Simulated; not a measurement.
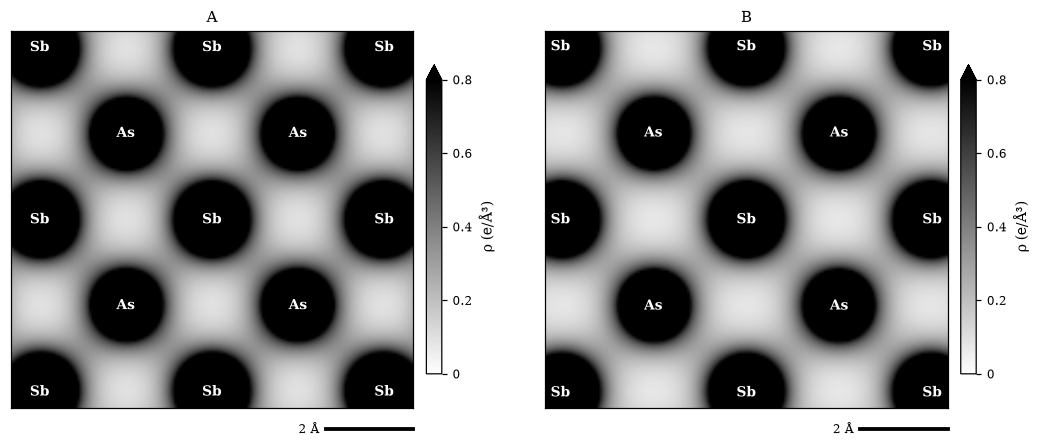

SbAs. The valence charge density (pseudo) of two cells that differ in size and shape, on the (110) plane of each (indices in the axes of the calculation cell), at one length scale and on one colour scale: B has 24.6 Å³ an atom and A 21.8.

Level of theory: DFT PBEsol, scalar-relativistic, plane waves, PAW.

**What changes from the larger cell to the smaller?**

From the larger cell to the smaller, the shortest Sb–As contact goes from 2.91 to 2.80 Å, and the density at its midpoint from 0.29 to 0.35 e/Å³; the pressure goes from −2.2 to 8 GPa.

Of two timed runs behind this (PBEsol single point), the shorter took 7.8 s of wall time and the longer 20 s, on one thread of Intel Xeon 6975P-C (Granite Rapids). Shared hosts; development build.
